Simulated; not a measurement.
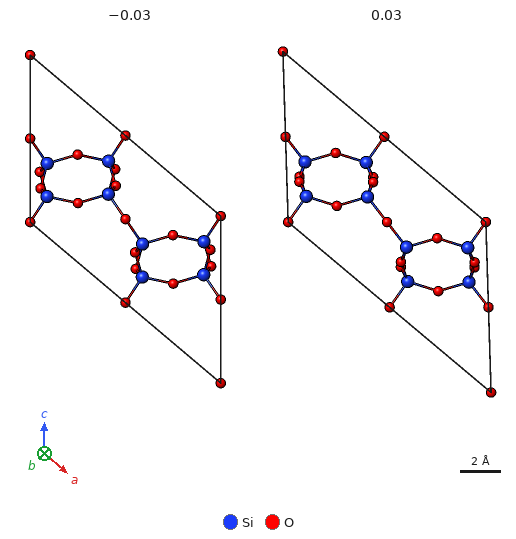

Solid SiO₂ (set up in Ima2), under biaxial strain in the a–b plane (c and atoms relaxed), with energies (extrapolated to zero smearing) counted from the relaxed crystal, which is the row at zero. The picture shows the first and the last member. The picture is a ball-and-stick view of the conventional cell (2 times the calculation's cell), seen along the b axis. Lengths and directions refer to the drawn axes.

Computed with an electronic-structure code: DFT PBEsol, scalar-relativistic, plane waves, PAW. Set-up: plane-wave cutoff 420 eV; k-point mesh 6 × 6 × 6; occupations gaussian; smearing width 0.02 eV; no spin polarisation; force threshold 0.008 eV/Å.

| strain | energy (meV/atom) | a (Å) | b (Å) | c (Å) | band gap (eV) |
| --- | --- | --- | --- | --- | --- |
| −0.03 | 7.49 | 12.686 | 4.968 | 8.493 | 5.75 |
| −0.015 | ? | ? | ? | ? | ? |
| 0.0 | 0.00 | 13.078 | 5.122 | 8.567 | 5.72 |
| 0.015 | 1.87 | 13.275 | 5.198 | 8.620 | 5.68 |
| 0.03 | 7.68 | 13.471 | 5.275 | 8.673 | 5.57 |

> One row is withheld. What does the calculation give there?

A parabola through three neighbouring rows (−0.03, 0.0, 0.015) gives, with Lagrange weights, (0.3333)(7.49) + (1.0000)(0.00) + (−0.3333)(1.87) = 1.87 meV/atom. The calculation gives 1.87 meV/atom (a = 12.882 Å, b = 5.045 Å, c = 8.528 Å). The estimate is right to the digits shown. For the gap a parabola through the rows −0.03, 0.0, 0.015 gives 5.74 eV, and the calculation 5.74 eV (semilocal gaps, lower than measured ones as a rule). From the first member to the last: O–Si 1.602 → 1.619 Å, O–Si 1.618 → 1.627 Å, O–Si 1.611 → 1.605 Å.

The whole series:

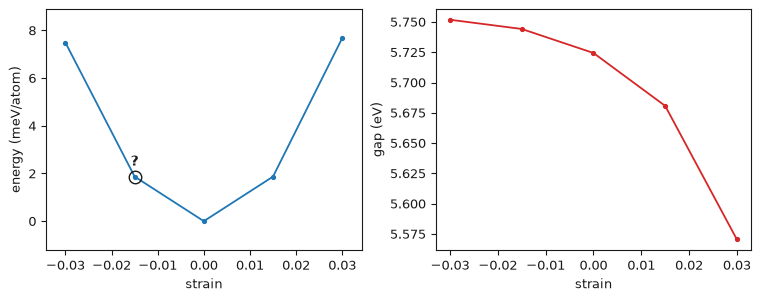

Whether another phase lies lower wasn't checked.

Wall-clock times with 12 atoms in the input, where recorded: PBEsol single point, 15 s; PBEsol cell relaxation (4 runs), 3.8 to 4.9 min each. They ran on 2 threads of Arm Neoverse V2. Launch command: `dft run input.yaml --threads 2 --pin off --max-ram 5120MiB --backend cpu --events-out ev --progress --plain --runs-dir out`. The times give a sense of scale, and aren't a controlled comparison. The hosts were shared, and the program was a development build.
